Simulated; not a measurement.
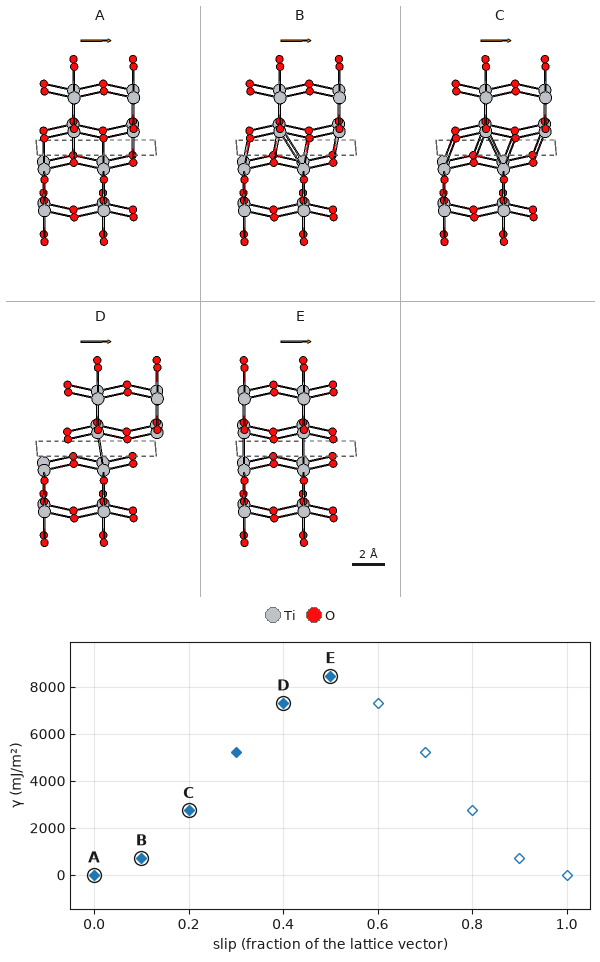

Solid TiO$_{2}$ (I4_1/amd): the crystal above a cut along the (0 0 1) plane of the conventional cell (between a plane of O below and one of O above, 1.58 Å apart) is slid rigidly by fractions of an in-plane lattice vector 3.80 Å long (a generalised stacking fault). One cut stands in each cell, which starts 9.7 Å high; nothing is relaxed, and the dashed outline marks the cut, the arrow on top the direction of slip. The lettered frames are marked on the plot. Hollow markers are points alike by symmetry, not computed again. The picture is a ball-and-stick view of the layers on both sides of the cut, seen from the side, nearly along the cut plane.

Method: DFT PBE, scalar-relativistic, plane waves, PAW. Set-up: plane-wave cutoff 420 eV; k-point mesh 7 × 7 × 3; occupations gaussian; smearing width 0.05 eV; no spin polarisation. Energies (free energies at the smearing named) are counted from the relaxed crystal.

Q: Read off the main features of the energy profile.

A: The curve starts and ends at zero, since a full lattice vector restores the crystal. Its highest computed point is 8478 mJ/m² at slip 0.50, which the unstable stacking-fault energy of this rigid path equals or slightly exceeds. No local minimum shows among the points, so there is no metastable fault on this line. The path is symmetric about half-way. Relaxation across the fault would lower the values. The band gap on the mesh, 2.12 eV in the reference, closes at 0.40, 0.50.

The computed points:

```tsv
slip (fraction of the lattice vector)	γ (mJ/m²)
0.00	0
0.10	727
0.20	2739
0.30	5215
0.40	7316
0.50	8478
0.60	7316
0.70	5215
0.80	2739
0.90	727
1.00	0
```

Points that are alike by symmetry were computed once.

Run times: 6 of the runs behind this (PBE single point; inputs of 12 atoms) took 4.7 to 20 s of wall time each (median 13 s), on 2 threads of Arm Neoverse V2. Launch command: `dft run input.yaml --threads 2 --pin off --max-ram 5120MiB --backend cpu --events-out ev --progress --plain --runs-dir out`. The hosts were shared, and the program was a development build.
